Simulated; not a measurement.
# BaSi₂: what the fields show

Input

```
crystal:
  lattice:
    - [4.0620253061, 0.0, 0.0]
    - [-2.0310126531, 3.5178171059, 0.0]
    - [0.0, 0.0, 5.40910811]
  atoms:
    - { symbol: Ba, position: [0.0, 0.0, 0.0] }
    - { symbol: Si, position: [0.3333333333, 0.6666666667, 0.43576415] }
    - { symbol: Si, position: [0.6666666667, 0.3333333333, 0.56423585] }
hamiltonian:
  xc: revpbe
  pseudopotentials: { kind: paw }
kpoints:
  mp_grid: { grid: [8, 8, 5] }
  band_path:
    path:
      - [[0.0, 0.0, 0.0], [0.5, 0.0, 0.0], [0.3333333333, 0.3333333333, 0.0], [0.0, 0.0, 0.0], [0.0, 0.0, 0.5], [0.5, 0.0, 0.5], [0.3333333333, 0.3333333333, 0.5], [0.0, 0.0, 0.5]]
      - [[0.5, 0.0, 0.5], [0.5, 0.0, 0.0]]
      - [[0.3333333333, 0.3333333333, 0.0], [0.3333333333, 0.3333333333, 0.5]]
    npoints: 14
scf:
  occupations: { method: fermi_dirac, width: 0.05 }
  n_extra_bands: 7
output:
  forces: true
  stress: true
  eigenvalues: true
  fatbands: true
  write_density: true
  write_potential: true
  elf: true
  volumetric_format: npy
```

Run with:

```sh
dft run input.yaml --threads 2 --pin off --max-ram 5632MiB --backend cpu --events-out ev --progress --plain --runs-dir out
```

Below, planes, directions and counts refer to the conventional cell (a = 4.06 Å, b = 4.06 Å, c = 5.41 Å, α = 90.00°, β = 90.00°, γ = 120.00°).

Space group P-3m1; a structure from a database of computed crystals, not necessarily the ambient phase.

These are results of Kohn-Sham DFT of a periodic cell, revPBE, built-in PAW, not measurements.

Core electrons are frozen (PAW), and the valence fields are smoothed inside the atomic spheres.

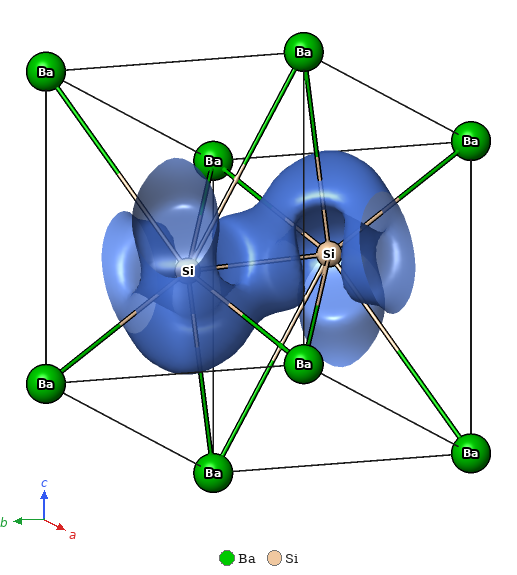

Figure 1. Isosurface of the electron localisation function at 0.7 (blue), seen at an oblique angle. Core shells and regions of very low density are left out. Sticks mark near contacts.

### Identify the bonds, lone pairs and shells in this picture.

The ELF exceeds this value in sheets that run through the cell in two directions, counted in one cell of 3 atoms. Any copies at cell faces, edges or corners count once.


Si–Si (2.45 Å): the ELF peaks at about 0.90 between the atoms. Ba–Si (3.33 Å): the ELF peaks at about 0.80 in the valence shell of Si, 1.0 Å from its nucleus, and drops to about 0.15 between the two atoms.

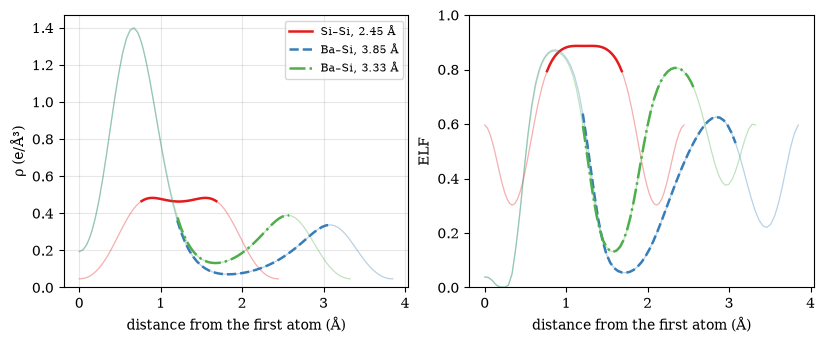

Figure 2. Valence pseudo-density and ELF along straight lines between neighbouring atoms. Thin, pale parts lie inside the atomic spheres.

### What can be read from the curves?

Si–Si (2.45 Å): the density is about 0.46 e/Å³ at the midpoint; the ELF peaks at about 0.90 between the atoms.
Ba–Si (3.85 Å): ρ at the midpoint is about 0.07 e/Å³; the ELF peaks at about 0.65 in the valence shell of Si, 1.0 Å from its nucleus, and drops to about 0.05 between the two atoms.
Ba–Si (3.33 Å): the density is about 0.13 e/Å³ at the midpoint; the ELF peaks at about 0.80 in the valence shell of Si, 1.0 Å from its nucleus, and drops to about 0.15 between the two atoms.

### Metal or insulator at this level of theory?

It has no gap at the Fermi level at this level of theory.

Run time: the revPBE band structure behind this (3 atoms in its input) took 2.3 s of wall time on 2 threads of Intel Xeon 6975P-C (Granite Rapids), with a peak memory of 0.41 GiB. The host was shared, and the program was a development build.
